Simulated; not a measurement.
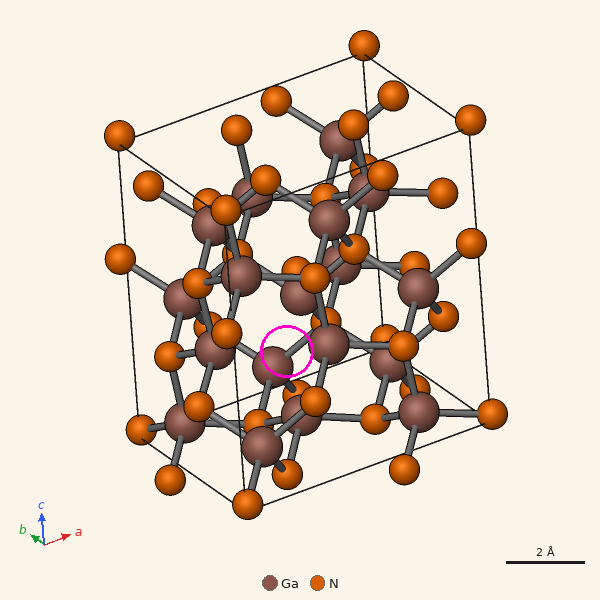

Ball-and-stick model, viewed slightly off an axis. One supercell is framed, with atoms on its boundary repeated. The host is GaN, in a cell of 36 sites, and the cell is neutral. A ring marks the defect's site.

What imperfection does the supercell contain?

A nitrogen vacancy. Around the empty site lie four Ga at about 1.9 Å.

The numbers come from an electronic-structure code, DFT PBE, scalar-relativistic, plane waves, PAW, using a plane-wave cutoff of 420 eV, the zone sampled with 2×2×2 points, Gaussian smearing of 0.01 eV, collinear spins.

Does the defect leave unpaired spin?

Yes, a net moment of 1.0 μB per cell in this solution.

The atoms were relaxed in the host's cell with DFT PBE, scalar-relativistic, plane waves, PAW.

Timing: the PBE relaxation behind this (35 atoms in its input) took 1.9 min of wall time on 4 threads of Intel Xeon Platinum 8488C (Sapphire Rapids), with a peak memory of 2 GiB. The machine was shared with other jobs. The program was a development build.
